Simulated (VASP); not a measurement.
# Fe8N (I4/mmm) in VASP: further runs, part 2 of 2

VASP 6.6.1.

## Step 3: Single point, LDA, collinear spin, ferromagnetic start

run.py reads:

```python
from ase.calculators.vasp import Vasp
from ase.dft.bandgap import bandgap
from ase.io import read

atoms = read('Fe8N.cif', primitive_cell=True, subtrans_included=False)
atoms.set_initial_magnetic_moments([3.0, 3.0, 3.0, 3.0, 3.0, 3.0, 3.0, 3.0, 0.0])
calc = Vasp(
    directory='calc',
    xc='lda',
    pp='LDA',
    setups='materialsproject',
    prec='Accurate',
    encut=520,
    ediff=1e-06,
    ismear=0,
    sigma=0.1,
    lreal=False,
    lasph=True,
    nelm=150,
    algo='Normal',
    isif=2,
    lwave=False,
    lcharg=True,
    ispin=2,
    lorbit=11,
    lmaxmix=4,
    lelf=True,
    lvhar=True,
    kpts=[7, 7, 7],
    gamma=True,
    nbands=72,
)
atoms.calc = calc

print('energy (eV):', atoms.get_potential_energy())
print('free energy (eV):', atoms.get_potential_energy(force_consistent=True))
print('forces (eV/A):')
print(atoms.get_forces())
print('stress (eV/A^3, Voigt):', atoms.get_stress())
print('Fermi level (eV):', calc.get_fermi_level())
print('moment (muB):', atoms.get_magnetic_moment())
print('site moments (muB):', atoms.get_magnetic_moments())
gap, top, bottom = bandgap(calc)
print('band gap (eV):', gap, 'from (spin, k, band)', top, 'to', bottom)
```

Fe8N.cif reads:

```cif
data_Fe8N
_cell_length_a 5.70837970
_cell_length_b 5.70837970
_cell_length_c 6.18587222
_cell_angle_alpha 90.00000000
_cell_angle_beta 90.00000000
_cell_angle_gamma 90.00000000
_space_group_name_H-M_alt 'I4/mmm'
_space_group_name_Hall '-I 4 2'
_space_group_IT_number 139
loop_
_space_group_symop_operation_xyz
'x,y,z'
'-x,-y,-z'
'-y,x,z'
'y,-x,-z'
'-x,-y,z'
'x,y,-z'
'y,-x,z'
'-y,x,-z'
'x,-y,-z'
'-x,y,z'
'-y,-x,-z'
'y,x,z'
'-x,y,-z'
'x,-y,z'
'y,x,-z'
'-y,-x,z'
'x+1/2,y+1/2,z+1/2'
'-x+1/2,-y+1/2,-z+1/2'
'-y+1/2,x+1/2,z+1/2'
'y+1/2,-x+1/2,-z+1/2'
'-x+1/2,-y+1/2,z+1/2'
'x+1/2,y+1/2,-z+1/2'
'y+1/2,-x+1/2,z+1/2'
'-y+1/2,x+1/2,-z+1/2'
'x+1/2,-y+1/2,-z+1/2'
'-x+1/2,y+1/2,z+1/2'
'-y+1/2,-x+1/2,-z+1/2'
'y+1/2,x+1/2,z+1/2'
'-x+1/2,y+1/2,-z+1/2'
'x+1/2,-y+1/2,z+1/2'
'y+1/2,x+1/2,-z+1/2'
'-y+1/2,-x+1/2,z+1/2'
loop_
_atom_site_label
_atom_site_type_symbol
_atom_site_symmetry_multiplicity
_atom_site_Wyckoff_symbol
_atom_site_fract_x
_atom_site_fract_y
_atom_site_fract_z
_atom_site_occupancy
Fe1 Fe 4 d 0.0000000000 0.5000000000 0.2500000000 1
Fe2 Fe 8 h 0.2589318250 0.2589318250 0.5000000000 1
Fe3 Fe 4 e 0.0000000000 0.0000000000 0.7013872300 1
N1 N 2 a 0.0000000000 0.0000000000 0.0000000000 1
```

Potentials or basis: VASP PAW LDA potentials, release 64 (Fe_pv, N).

On the command line:

```sh
$ python run.py
```

Log:

```text
energy (eV): -82.86191439
free energy (eV): -82.88119651
forces (eV/A):
[[-0.09073463  0.09073463  0.        ]
 [ 0.09073463 -0.09073463  0.        ]
 [ 0.         -0.          0.        ]
 [ 0.         -0.         -0.        ]
 [ 0.09073463  0.09073463  0.        ]
 [-0.09073463 -0.09073463 -0.        ]
 [ 0.          0.          0.51714895]
 [-0.         -0.         -0.51714895]
 [ 0.          0.         -0.        ]]
stress (eV/A^3, Voigt): [ 0.12119695  0.12119695  0.11498306  0.         -0.         -0.        ]
Fermi level (eV): 9.19741159
moment (muB): 18.3217087
site moments (muB): [ 2.216  2.216  2.746  2.746  2.216  2.216  2.001  2.001 -0.055]
band gap (eV): 0.0 from (spin, k, band) (None, None, None) to (None, None, None)
```

OUTCAR:

```text
ENCUT = 520.000000
   EDIFF = 1.00e-06
   PREC = Accurate
   ISIF = 2
   ISMEAR = 0
   ISPIN = 2
   LORBIT = 11
   NELM = 150
   LASPH = .TRUE.
   LREAL = .FALSE.

 ion  position               nearest neighbor table
   1  0.759  0.241  0.000-   9 1.95   8 2.43   7 2.43   3 2.54   4 2.54   3 2.54   4 2.54   7 2.68
                             8 2.68   5 2.75   6 2.75
   2  0.241  0.759  0.000-   9 1.95   8 2.43   7 2.43   4 2.54   3 2.54   4 2.54   3 2.54   8 2.68
                             7 2.68   5 2.75   6 2.75
   3  0.750  0.250  0.500-   5 2.54   6 2.54   1 2.54   1 2.54   2 2.54   2 2.54   6 2.54   5 2.54

   4  0.250  0.750  0.500-   5 2.54   6 2.54   2 2.54   2 2.54   1 2.54   1 2.54   6 2.54   5 2.54

   5  0.759  0.759  0.518-   9 1.95   8 2.43   7 2.43   3 2.54   4 2.54   4 2.54   3 2.54   7 2.68
                             8 2.68   1 2.75   2 2.75
   6  0.241  0.241  0.482-   9 1.95   7 2.43   8 2.43   4 2.54   3 2.54   4 2.54   3 2.54   8 2.68
                             7 2.68   2 2.75   1 2.75
   7  0.701  0.701  0.000-   9 1.85   2 2.43   1 2.43   6 2.43   5 2.43   8 2.49   5 2.68   6 2.68
                             1 2.68   2 2.68
   8  0.299  0.299  0.000-   9 1.85   2 2.43   1 2.43   5 2.43   6 2.43   7 2.49   6 2.68   5 2.68
                             1 2.68   2 2.68
[... 3753 lines left out ...]
     2.854189850 -2.854189850  3.092936110     0.175181059  0.000000000  0.161658690
     2.854189850  2.854189850 -3.092936110     0.175181059  0.175181059  0.000000000

 POSITION                                       TOTAL-FORCE (eV/Angst)
 -----------------------------------------------------------------------------------
     -1.47808      1.47808      3.09294        -0.090735      0.090735      0.000000
      1.47808     -1.47808      3.09294         0.090735     -0.090735      0.000000
      0.00000      2.85419      1.54647         0.000000     -0.000000      0.000000
      2.85419      0.00000      1.54647         0.000000     -0.000000     -0.000000
      1.47808      1.47808      3.09294         0.090735      0.090735      0.000000
      1.37611      1.37611      0.00000        -0.090735     -0.090735     -0.000000
      0.00000      0.00000      4.33869         0.000000      0.000000      0.517149
      0.00000      0.00000      1.84718        -0.000000     -0.000000     -0.517149
      0.00000      0.00000      0.00000         0.000000      0.000000     -0.000000
 -----------------------------------------------------------------------------------
    total drift:                                0.000000      0.000000     -0.000000

  FREE ENERGIE OF THE ION-ELECTRON SYSTEM (eV)
  ---------------------------------------------------
  free  energy   TOTEN  =       -82.8811965149 eV

  energy  without entropy=      -82.8426322597  energy(sigma->0) =      -82.86191439

 total charge

# of ion       s       p       d       tot
------------------------------------------
    1        0.355   6.366   6.116  12.837
    2        0.355   6.366   6.116  12.837
    3        0.356   6.317   6.036  12.709
    4        0.356   6.317   6.036  12.709
    5        0.355   6.366   6.116  12.837
    6        0.355   6.366   6.116  12.837
    7        0.384   6.420   6.136  12.940
    8        0.384   6.420   6.136  12.940
    9        1.242   2.464   0.000   3.705
--------------------------------------------------
tot          4.142  53.401  48.806 106.350

 magnetization (x)

# of ion       s       p       d       tot
------------------------------------------
    1        0.000  -0.013   2.229   2.216
    2        0.000  -0.013   2.229   2.216
    3       -0.003  -0.016   2.765   2.746
    4       -0.003  -0.016   2.765   2.746
    5        0.000  -0.013   2.229   2.216
    6        0.000  -0.013   2.229   2.216
    7       -0.002  -0.016   2.019   2.001
    8       -0.002  -0.016   2.019   2.001
    9       -0.003  -0.052   0.000  -0.055
--------------------------------------------------
tot         -0.013  -0.165  18.483  18.305
```

INCAR:

```text
ENCUT = 520.000000
SIGMA = 0.100000
EDIFF = 1.00e-06
ALGO = Normal
PREC = Accurate
ISIF = 2
ISMEAR = 0
ISPIN = 2
LMAXMIX = 4
LORBIT = 11
NBANDS = 72
NELM = 150
LASPH = .TRUE.
LCHARG = .TRUE.
LELF = .TRUE.
LVHAR = .TRUE.
LWAVE = .FALSE.
LREAL = .FALSE.
MAGMOM = 8*3.0000 1*0.0000
```

It took 11 min on 1 thread of Intel Xeon Platinum 8375C at 2.90GHz (Ice Lake), shared host; peak memory 0.46 GiB.

Results:

| Property | Result |
| --- | --- |
| Free energy | -82.8812 eV |
| Pressure | -19.1 GPa |
| Largest force | 0.517 eV/Å |
| Band gap on the k mesh | none (metal or under the smearing width) |
| Net moment | 18.32 μB per cell |
| Site moments | Fe +2.22, +2.75, +2.00; N -0.06 μB |
| Valence electrons inside the program's atomic spheres | Fe 12.84, 12.71, 12.94; N 3.71 |

Forces in eV/Å, atoms in the order of the input:
```
Fe  -0.091  0.091  0.000
Fe   0.091 -0.091  0.000
Fe   0.000  0.000  0.000
Fe   0.000  0.000  0.000
Fe   0.091  0.091  0.000
Fe  -0.091 -0.091  0.000
Fe   0.000  0.000  0.517
Fe   0.000  0.000 -0.517
N    0.000  0.000  0.000
```

Stress tensor (GPa, compression positive):
```
-19.42   0.00   0.00
  0.00 -19.42   0.00
  0.00   0.00 -18.42
```

Levels at points of the mesh, in eV from the Fermi level:
Spin up:
```csv
k point,band 65,band 66,band 67,band 68,band 69,band 70,band 71,band 72
"(0.00, 0.00, 0.00)",-0.14,-0.14,-0.14,-0.04,0.06,0.50,0.50,1.44
```
Spin down:
| k point | band 45 | band 46 | band 47 | band 48 | band 49 | band 50 | band 51 | band 52 | band 53 | band 54 |
| --- | --- | --- | --- | --- | --- | --- | --- | --- | --- | --- |
| (0.00, 0.00, 0.00) | -0.70 | -0.55 | -0.06 | 0.09 | 0.09 | 0.17 | 0.58 | 0.58 | 0.81 | 0.90 |

Axes a, b and c in the maps are those of the conventional cell.

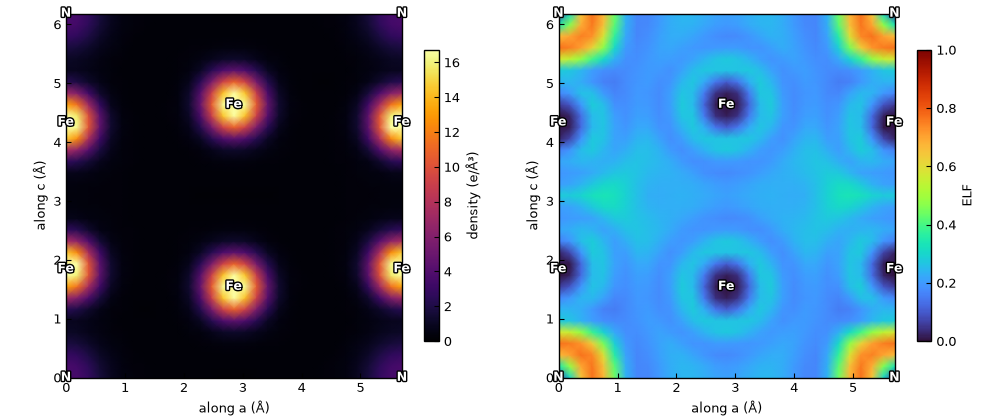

Density (left) and ELF (right) in the ac plane at y = 0.000 (fractional), which holds Fe and N. Only atoms in the plane are labelled; the density scale stops at 16.72 e/Å³. Both are smooth PAW fields of the valence electrons: close to the nuclei they are not physical.

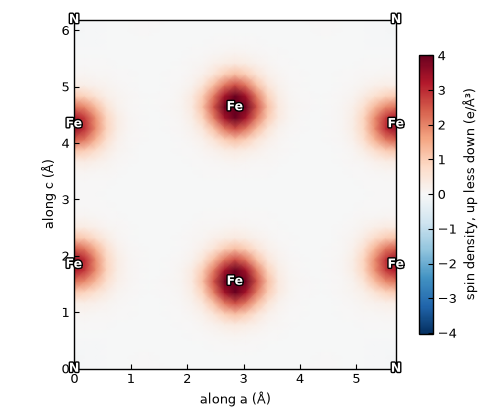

Spin density in the ac plane at y = 0.000 (fractional), which holds Fe and N.

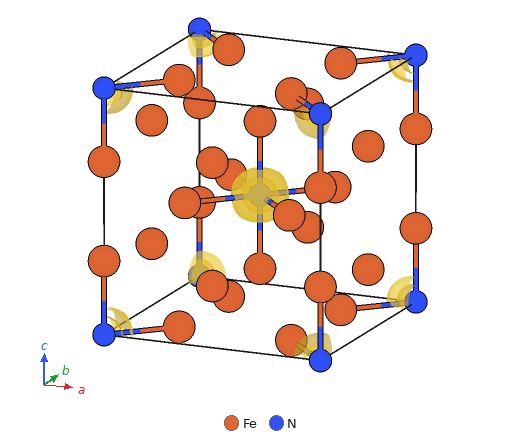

Surface of ELF = 0.72, just under the lower of the main maxima, in one cell; it is cut at the cell's faces.

ELF peaks at 0.78 in the shell around N, 0.6 Å from N.

Caveat: so large a pressure means that the cell lies far from this level's equilibrium, or that cutoff or potentials fall short; only a ferromagnetic start was run, and an antiferromagnetic order may lie lower in energy.
